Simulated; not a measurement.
Geometry relaxation, with input and output: MgS (part 2 of 2)

Continued. System: MgS (slab, 10 atoms in the cell). Method: DFT LDA, scalar-relativistic, plane waves, PAW, no spin polarisation; cutoff 420 eV, 7×7×1 k-mesh, Gaussian smearing of 0.05 eV. The structure derives from an entry of the Crystallography Open Database. The input holds or restrains some coordinates. It belongs to a series of runs on one base structure; here: clean surface, atoms relaxed.

Geometry of the input (Å; fractional positions):
```
3.6793  0.0000  0.0000
0.0000  3.6793  0.0000
0.0000  0.0000  30.4066
Mg 0.5000  0.5000  0.3289
S  0.0000  0.0000  0.3289
Mg 0.0000  0.0000  0.4144
S  0.5000  0.5000  0.4144
Mg 0.5000  0.5000  0.5000
S  0.0000  0.0000  0.5000
Mg 0.0000  0.0000  0.5856
S  0.5000  0.5000  0.5856
Mg 0.5000  0.5000  0.6711
S  0.0000  0.0000  0.6711
```

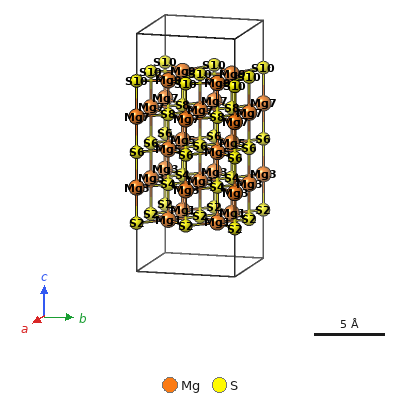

The geometry at step 2 of the log (ball-and-stick view of the 2 × 2 repeat of the cell, with the vacuum cut short, seen slightly off an axis; atoms are numbered from 1 in the order of the input).

**The program's output, continued**
```
SCF iter   1: F=—  HF=-13869.779984 eV  |F-HF|=—  |Δ(HF+E_count)|=         —  Δρ=1.92e-3  dr2=3.65e-2  ethr=2.48e-4  p=-0.051 e·Å  D=-2.24e-2 V/Å  ΔV_dip=0.68 eV  dr2_dipole=1.90e-3  V_vac-E_F(+/−)=4.40/3.72 eV  ⟨swp⟩=5.0  Hψ=1472  notcnv=0  defer=35
efield: sawtooth ramp at fractional position 0.9800 (handed on by an earlier solve), width 0.0400; the density the first Hamiltonian is built on has a dipole p = -0.051 e·Å; the dipole correction subtracts the counter field D = -2.24e-2 V/Å, which shifts the + side's vacuum level by +0.68 eV against the − side's; the planar-averaged density in the ramp window peaks in size at 1.1e-6 e/Å³
preconditioner: auto → Resta (q_TF=auto, 2.076 Å⁻¹)  ε∞=2.4  [insulator: Δε(μ)=2.608 eV  Ē_g=9.637 eV  σ=0.050 eV  W_gap=1.00  n_scr=64 (ndim 8)  ℏωp=11.6 eV  f_vac=0.542  D(μ)=0.00/eV (n_scr^D=0)  ε∞_Penn≈2.4  vacuum switching on, ρ_ref=6.7e-3 e/Å³]
SCF iter   2: F=—  HF=-13869.773591 eV  |F-HF|=—  |Δ(HF+E_count)|=   6.39e-3  Δρ=7.90e-4  dr2=3.44e-3  ethr=4.56e-5  p=-0.032 e·Å  D=-1.40e-2 V/Å  ΔV_dip=0.42 eV  dr2_dipole=4.20e-4  V_vac-E_F(+/−)=4.15/3.73 eV  ⟨swp⟩=2.6  Hψ=772  notcnv=0  defer=36
SCF iter   3: F=—  HF=-13869.773313 eV  |F-HF|=—  |Δ(HF+E_count)|=   2.78e-4  Δρ=4.75e-4  dr2=1.02e-3  ethr=4.30e-6  p=-0.042 e·Å  D=-1.84e-2 V/Å  ΔV_dip=0.56 eV  dr2_dipole=8.43e-6  V_vac-E_F(+/−)=4.27/3.71 eV  ⟨swp⟩=2.1  Hψ=656  notcnv=0  defer=36
SCF iter   4: F=—  HF=-13869.773227 eV  |F-HF|=—  |Δ(HF+E_count)|=   8.60e-5  Δρ=1.10e-4  dr2=1.53e-4  ethr=1.28e-6  p=-0.042 e·Å  D=-1.84e-2 V/Å  ΔV_dip=0.56 eV  dr2_dipole=4.84e-5  V_vac-E_F(+/−)=4.28/3.72 eV  ⟨swp⟩=2.0  Hψ=685  notcnv=0  defer=35
SCF iter   5: F=—  HF=-13869.773215 eV  |F-HF|=—  |Δ(HF+E_count)|=   1.24e-5  Δρ=3.08e-5  dr2=1.20e-5  ethr=1.91e-7  p=-0.045 e·Å  D=-1.98e-2 V/Å  ΔV_dip=0.60 eV  dr2_dipole=9.71e-7  V_vac-E_F(+/−)=4.31/3.71 eV  ⟨swp⟩=2.1  Hψ=622  notcnv=0  defer=35
iter 6 did not close the SCF: its close was put off until two iterations running show no level that it waits for move by more than its bar (scf_convergence_deferred on its scf_iter line)
SCF iter   6: F=-13869.773215 eV  HF=-13869.773215 eV  |F-HF|=3.53e-7  |Δ(HF+E_count)|=   3.02e-7  Δρ=1.39e-5  dr2=1.59e-6  ethr=3.02e-9  p=-0.045 e·Å  D=-1.97e-2 V/Å  ΔV_dip=0.60 eV  dr2_dipole=1.85e-7  V_vac-E_F(+/−)=4.31/3.71 eV  ⟨swp⟩=15.4  Hψ=2443  notcnv=0
SCF iter   7: F=-13869.773215 eV  HF=-13869.773215 eV  |F-HF|=1.11e-8  |Δ(HF+E_count)|=   3.32e-7  Δρ=3.68e-6  dr2=1.44e-7  ethr=1.99e-9  p=-0.045 e·Å  D=-1.98e-2 V/Å  ΔV_dip=0.60 eV  dr2_dipole=1.17e-9  V_vac-E_F(+/−)=4.32/3.71 eV  ⟨swp⟩=5.2  Hψ=1733  notcnv=0
SCF 3 converged in 7 iterations: F = -13869.773215 eV  dr2 = 1.44e-7
relax step   3: F+E_penalty+E_count = -13869.77321545 eV  Δ(F+E_penalty+E_count) = -1.052e-2 eV  max|allowed force component| = 5.192e-2 eV/Å  Δτ_max = 0.1078 Å  (7 SCF iters, dr2 threshold 2.42e-6 eV, accepted)
SCF iter   1: F=—  HF=-13869.773732 eV  |F-HF|=—  |Δ(HF+E_count)|=         —  Δρ=1.51e-4  dr2=2.79e-4  ethr=1.51e-6  p=-0.045 e·Å  D=-1.98e-2 V/Å  ΔV_dip=0.60 eV  dr2_dipole=5.94e-9  V_vac-E_F(+/−)=4.32/3.71 eV  ⟨swp⟩=2.1  Hψ=925  notcnv=0  defer=35
efield: sawtooth ramp at fractional position 0.9800 (handed on by an earlier solve), width 0.0400; the density the first Hamiltonian is built on has a dipole p = -0.045 e·Å; the dipole correction subtracts the counter field D = -1.98e-2 V/Å, which shifts the + side's vacuum level by +0.60 eV against the − side's; the planar-averaged density in the ramp window peaks in size at 1.0e-6 e/Å³
preconditioner: auto → Resta (q_TF=auto, 2.076 Å⁻¹)  ε∞=2.4  [insulator: Δε(μ)=2.599 eV  Ē_g=9.617 eV  σ=0.050 eV  W_gap=1.00  n_scr=64 (ndim 8)  ℏωp=11.6 eV  f_vac=0.540  D(μ)=0.00/eV (n_scr^D=0)  ε∞_Penn≈2.4  vacuum switching on, ρ_ref=6.7e-3 e/Å³]
SCF iter   2: F=—  HF=-13869.773662 eV  |F-HF|=—  |Δ(HF+E_count)|=   7.09e-5  Δρ=5.09e-5  dr2=1.34e-5  ethr=3.48e-7  p=-0.045 e·Å  D=-1.98e-2 V/Å  ΔV_dip=0.60 eV  dr2_dipole=4.80e-7  V_vac-E_F(+/−)=4.31/3.71 eV  ⟨swp⟩=2.0  Hψ=719  notcnv=0  defer=35
SCF iter   3: F=—  HF=-13869.773531 eV  |F-HF|=—  |Δ(HF+E_count)|=   1.31e-4  Δρ=2.71e-5  dr2=3.12e-6  ethr=1.68e-8  p=-0.045 e·Å  D=-1.99e-2 V/Å  ΔV_dip=0.61 eV  dr2_dipole=1.61e-8  V_vac-E_F(+/−)=4.32/3.71 eV  ⟨swp⟩=2.1  Hψ=626  notcnv=0  defer=35
SCF iter   4: F=—  HF=-13869.773530 eV  |F-HF|=—  |Δ(HF+E_count)|=   4.47e-7  Δρ=7.20e-6  dr2=5.27e-7  ethr=3.89e-9  p=-0.045 e·Å  D=-1.99e-2 V/Å  ΔV_dip=0.60 eV  dr2_dipole=5.44e-8  V_vac-E_F(+/−)=4.32/3.71 eV  ⟨swp⟩=2.0  Hψ=652  notcnv=0  defer=35
SCF iter   5: F=-13869.773530 eV  HF=-13869.773530 eV  |F-HF|=1.85e-8  |Δ(HF+E_count)|=   6.93e-8  Δρ=1.72e-6  dr2=2.26e-8  ethr=1.25e-10  p=-0.045 e·Å  D=-1.99e-2 V/Å  ΔV_dip=0.61 eV  dr2_dipole=6.59e-9  V_vac-E_F(+/−)=4.32/3.71 eV  ⟨swp⟩=11.9  Hψ=2223  notcnv=0
SCF 4 converged in 5 iterations: F = -13869.773530 eV  dr2 = 2.26e-8
relax step   4: F+E_penalty+E_count = -13869.77353033 eV  Δ(F+E_penalty+E_count) = -3.149e-4 eV  max|allowed force component| = 5.726e-3 eV/Å  Δτ_max = 0.0058 Å  (5 SCF iters, accepted)
SCF converged after 5 iterations
Free energy (F): -13869.773530 eV
Harris-Foulkes:  -13869.773530 eV  (|F-HF|=1.85e-8)
Internal energy: -13869.773530 eV  (E = F + TS)
E sigma→0 (E₀):  -13869.773530 eV
Fermi energy:    0.900539 eV
Dipole field:    D = -0.019857 V/Å  (p = -0.045171 e·Å, saw-weighted, corrected)
Work function:   Φ+ = 4.3161 eV   Φ− = 3.7123 eV
Levels:          The Fermi level and band energies are counted from a zero that moves with the ramp; work functions are not
--- Per-component energies (eV) ---
  E_band       = -2190.143788
  E_kinetic    = 925.782762
  E_local      = -82893.331461  (includes V_loc(G=0)·N_el)
  E_nonlocal   = 626.328769
  E_hartree    = 39979.426372
  E_xc         = -631.201593
  E_vxc        = -633.597358  (∫ρ·V_xc dr)
  E_paw        = -4202.017093  (= ΣΔE_a)
  E_vpaw       = -174.059408  (= ΣTr[D̂ρ^β])
  E_aug_tail   = 0.000010  (compensation charges beyond the density's cutoff)
  E_efield     = 0.000448  (sawtooth field / dipole correction)
  E_vefield    = -0.113198  (∫n·V_field dr)
  E_ewald      = 32323.719872
  E_core_change = 1.518384  (= ΣΔE_core)
  E_smearing   = -0.000000  (= −TS)
  E_closure    = -0.000000  (closes the sum)
  Σ components = -13869.773530   (vs F -13869.773530, Δ=0.00e0)
--- Forces (eV/Å), atoms counted from 1 ---
  atom   1  Mg     0.00000000     0.00000000     0.71648654
  atom   2  S     -0.00000000    -0.00000000    -0.35088481
  atom   3  Mg    -0.00000000     0.00000000    -0.12117371
  atom   4  S     -0.00000000     0.00000000    -0.24036078
  atom   5  Mg     0.00000000    -0.00000000     0.00072187
  atom   6  S     -0.00000000    -0.00000000    -0.00240550
  atom   7  Mg    -0.00000000     0.00000000    -0.00572575
  atom   8  S      0.00000000     0.00000000     0.00255012
  atom   9  Mg    -0.00000000     0.00000000    -0.00096957
  atom  10  S      0.00000000     0.00000000     0.00309678
  max |Σ_I F_I| component: 1.34e-3 eV/Å
--- Band table (eV; the first three rows and the last of 10) ---
  k-point 0: bands = ["-74.9158", "-74.6031", "-74.2242", "-74.2195", "-74.2157", "-42.3808", "-42.3189", "-42.3189", "-42.0633", "-42.0104", "-42.0104", "-41.6582", "-41.6582", "-41.6503", "-41.6503", "-41.6462", "-41.6433", "-41.6433", "-41.6408", "-41.6392", "-12.9303", "-12.5962", "-12.0843", "-11.6635", "-11.3343", "-4.3402", "-3.6464", "-2.6190", "-1.9805", "-1.9805", "-1.6994", "-1.6814", "-1.6814", "-1.2119", "-1.2119", "-0.8410", "-0.7874", "-0.7874", "-0.3972", "-0.3972", "2.3518", "2.6564", "2.8803", "3.6405", "4.0141", "4.4274", "4.4574", "4.4847", "4.9789", "5.0680"]
  k-point 1: bands = ["-74.9158", "-74.6030", "-74.2241", "-74.2194", "-74.2157", "-42.3808", "-42.3195", "-42.3188", "-42.0633", "-42.0111", "-42.0103", "-41.6589", "-41.6581", "-41.6510", "-41.6502", "-41.6459", "-41.6442", "-41.6433", "-41.6406", "-41.6393", "-12.7985", "-12.4786", "-11.9889", "-11.5990", "-11.3101", "-4.2570", "-3.7848", "-3.0931", "-2.7224", "-2.1930", "-2.1190", "-1.8731", "-1.5908", "-1.4603", "-1.4352", "-1.1470", "-0.8057", "-0.7574", "-0.5777", "-0.4127", "2.8423", "3.0974", "3.3655", "3.9875", "4.6396", "4.7185", "4.8512", "5.1556", "5.2533", "5.3185"]
  k-point 2: bands = ["-74.9158", "-74.6030", "-74.2241", "-74.2194", "-74.2156", "-42.3807", "-42.3210", "-42.3187", "-42.0632", "-42.0125", "-42.0102", "-41.6605", "-41.6580", "-41.6527", "-41.6500", "-41.6461", "-41.6451", "-41.6432", "-41.6405", "-41.6393", "-12.4369", "-12.1680", "-11.7584", "-11.4679", "-11.3036", "-4.4642", "-4.4165", "-3.8660", "-3.7527", "-3.0763", "-2.8879", "-2.1656", "-1.5757", "-1.3507", "-1.3046", "-0.9943", "-0.9755", "-0.8227", "-0.7099", "-0.5011", "3.3300", "3.7550", "3.9478", "4.5200", "4.8814", "4.9354", "5.3494", "5.7086", "6.1532", "6.3737"]
  k-point 9: bands = ["-74.9156", "-74.6029", "-74.2239", "-74.2192", "-74.2155", "-42.3804", "-42.3217", "-42.3217", "-42.0629", "-42.0132", "-42.0132", "-41.6612", "-41.6612", "-41.6533", "-41.6533", "-41.6462", "-41.6461", "-41.6446", "-41.6408", "-41.6393", "-11.4537", "-11.3327", "-11.2406", "-11.1698", "-10.9670", "-4.4135", "-4.3686", "-4.1146", "-4.0300", "-3.7468", "-3.4188", "-3.2462", "-2.7721", "-2.5768", "-2.3182", "-2.2135", "-2.1212", "-2.1206", "-1.5227", "-1.3719", "2.1989", "2.5466", "3.1230", "3.8161", "4.2194", "4.4160", "4.7561", "5.4678", "5.7653", "6.2292"]
--- Relaxed structure (4 steps of the walk, 4 accepted, 0 SCFs on fresh bases) ---
  F+E_penalty+E_count = -13869.77353033 eV   max|allowed force component| = 5.726e-3 eV/Å
  atoms:
    - { symbol: Mg, position: [0.49999999999999994, 0.49999999999999994, 0.328875968] }
    - { symbol: S, position: [0.0, 0.0, 0.328875968] }
    - { symbol: Mg, position: [0.0, 0.0, 0.41443798400000004] }
    - { symbol: S, position: [0.49999999999999994, 0.49999999999999994, 0.41443798400000004] }
    - { symbol: Mg, position: [0.49999999999999994, 0.49999999999999994, 0.4977216428811027] }
    - { symbol: S, position: [-2.3880330263051878e-18, 0.0, 0.49851273602816965] }
    - { symbol: Mg, position: [-3.29016097262251e-18, 0.0, 0.5835129078753628] }
    - { symbol: S, position: [0.49999999999999994, 0.49999999999999994, 0.5810541915377782] }
    - { symbol: Mg, position: [0.49999999999999994, 0.49999999999999994, 0.6620566347249359] }
    - { symbol: S, position: [-5.0963673853156725e-18, 0.0, 0.6679500207883048] }
```

**Trajectory as extended XYZ (Å, eV, eV/Å), 4 frames, from step=1 to step=4**
```
10
Lattice="3.6793 0.0000 0.0000 0.0000 3.6793 0.0000 0.0000 0.0000 30.4066" Properties=species:S:1:pos:R:3:forces:R:3 step=1 energy=-13869.69134
Mg    1.8396    1.8396   10.0000    0.0000   0.0000   0.7178
S     0.0000    0.0000   10.0000    0.0000   0.0000  -0.3500
Mg    0.0000    0.0000   12.6016    0.0000   0.0000  -0.0617
S     1.8396    1.8396   12.6016    0.0000   0.0000  -0.0331
Mg    1.8396    1.8396   15.2033    0.0000   0.0000   0.0001
S     0.0000    0.0000   15.2033    0.0000   0.0000  -0.0001
Mg    0.0000    0.0000   17.8050    0.0000   0.0000   0.0618
S     1.8396    1.8396   17.8050    0.0000   0.0000   0.0329
Mg    1.8396    1.8396   20.4066    0.0000   0.0000  -0.7178
S     0.0000    0.0000   20.4066    0.0000   0.0000   0.3499
10
Lattice="3.6793 0.0000 0.0000 0.0000 3.6793 0.0000 0.0000 0.0000 30.4066" Properties=species:S:1:pos:R:3:forces:R:3 step=2 energy=-13869.76270
Mg    1.8396    1.8396   10.0000    0.0000   0.0000   0.7166
S     0.0000    0.0000   10.0000    0.0000   0.0000  -0.3500
Mg    0.0000    0.0000   12.6016    0.0000   0.0000  -0.0520
S     1.8396    1.8396   12.6016    0.0000   0.0000  -0.1345
Mg    1.8396    1.8396   15.1651    0.0000   0.0000  -0.0290
S     0.0000    0.0000   15.1943    0.0000   0.0000  -0.0694
Mg    0.0000    0.0000   17.7976    0.0000   0.0000   0.0503
S     1.8396    1.8396   17.7139    0.0000   0.0000   0.1363
Mg    1.8396    1.8396   20.2132    0.0000   0.0000  -0.0687
S     0.0000    0.0000   20.4159    0.0000   0.0000  -0.1966
10
Lattice="3.6793 0.0000 0.0000 0.0000 3.6793 0.0000 0.0000 0.0000 30.4066" Properties=species:S:1:pos:R:3:forces:R:3 step=3 energy=-13869.77321
Mg    1.8396    1.8396   10.0000    0.0000   0.0000   0.7165
S     0.0000    0.0000   10.0000    0.0000   0.0000  -0.3509
Mg    0.0000    0.0000   12.6016    0.0000   0.0000  -0.1214
S     1.8396    1.8396   12.6016    0.0000   0.0000  -0.2325
Mg    1.8396    1.8396   15.1364    0.0000   0.0000  -0.0015
S     0.0000    0.0000   15.1587    0.0000   0.0000   0.0147
Mg    0.0000    0.0000   17.7482    0.0000   0.0000  -0.0297
S     1.8396    1.8396   17.6736    0.0000   0.0000  -0.0519
Mg    1.8396    1.8396   20.1278    0.0000   0.0000   0.0347
S     0.0000    0.0000   20.3081    0.0000   0.0000   0.0236
10
Lattice="3.6793 0.0000 0.0000 0.0000 3.6793 0.0000 0.0000 0.0000 30.4066" Properties=species:S:1:pos:R:3:forces:R:3 step=4 energy=-13869.77353
Mg    1.8396    1.8396   10.0000    0.0000   0.0000   0.7165
S     0.0000    0.0000   10.0000    0.0000   0.0000  -0.3509
Mg    0.0000    0.0000   12.6016    0.0000   0.0000  -0.1212
S     1.8396    1.8396   12.6016    0.0000   0.0000  -0.2404
Mg    1.8396    1.8396   15.1340    0.0000   0.0000   0.0007
S     0.0000    0.0000   15.1581    0.0000   0.0000  -0.0024
Mg    0.0000    0.0000   17.7426    0.0000   0.0000  -0.0057
S     1.8396    1.8396   17.6679    0.0000   0.0000   0.0026
Mg    1.8396    1.8396   20.1309    0.0000   0.0000  -0.0010
S     0.0000    0.0000   20.3101    0.0000   0.0000   0.0031
```

**Summary**

```csv
quantity,value
outcome,converged under the restraints of the input
electrons treated,80
free energy,−13869.7735 eV
"vacuum level above the Fermi level, top face",4.32 eV
"vacuum level above the Fermi level, bottom face",3.71 eV
Fermi energy,0.901 eV
gap on the k-point mesh,2.60 eV
final volume,411.62 Å³
vacuum level above the Fermi level (upper face),4.32 eV
"largest force (length of the vector) at the end, held atoms and coordinates included",0.716 eV/Å
hardware,"1 thread of Intel Xeon (Sapphire Rapids), 16 GiB of memory available, shared host"
wall time,50 s
peak memory,0.55 GiB
```
